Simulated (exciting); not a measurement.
System: CuPd, space group Cmmm (No. 65).

The given structure:
```
Pd Cu
1.0
     1.51733   -2.19697    0.00000
     1.51733    2.19697    0.00000
     0.00000    0.00000    4.18800
Pd Cu
1 1
Direct
  0.50000 0.50000 0.50000
  0.00000 0.00000 0.00000
```

Computed with exciting sodium: all-electron LAPW DFT, no spin polarisation; energies at scaled volumes of the given cell, shape and fractions fixed, counted from the fit's minimum, third-order Birch-Murnaghan fit. Level: PBEsol.

- k mesh: 11×11×7
- occupations: Fermi–Dirac
- smearing width: 0.05 eV
- potentials: all electron LAPW+lo, shipped species files
- program settings: rgkmax 9

What does the calculation give for the energy against volume? The volume takes the values 13.12, 13.40, 13.68, 13.96, 14.24, 14.52, 14.80 Å³/atom.

A third-order Birch–Murnaghan fit gives V0 = 13.25 Å³/atom, B0 = 179 GPa and B′ = 5.1. The energy rises from 0.70 meV/atom at volume 13.12 Å³/atom to 80.45 meV/atom at 14.80 Å³/atom.

| volume (Å³/atom) | energy (meV/atom) |
| --- | --- |
| 13.12 | 0.70 |
| 13.40 | 1.03 |
| 13.68 | 7.11 |
| 13.96 | 19.10 |
| 14.24 | 35.45 |
| 14.52 | 56.20 |
| 14.80 | 80.45 |

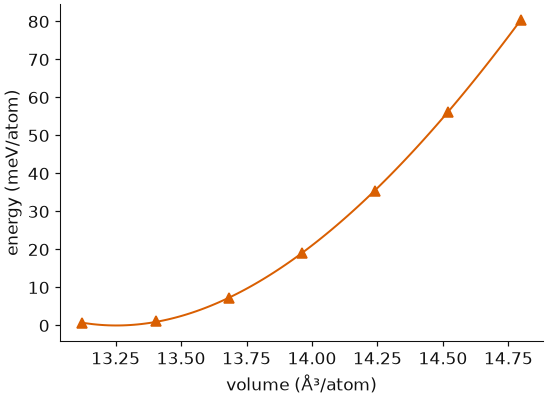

Note: the atomic fractions, and in a volume scan the shape, are frozen while scaling, which makes layered, chain and framework solids too stiff.

Run times: 7 of the runs behind this (PBEsol equation of state; inputs of 2 atoms) needed 7.3 to 14 min of wall time each (median 9.2 min), on one thread of Intel Xeon at 2.5 GHz (Skylake/Cascade Lake). Launch command: `OMP_NUM_THREADS=1 exciting_smp`. The hosts were shared with other jobs.
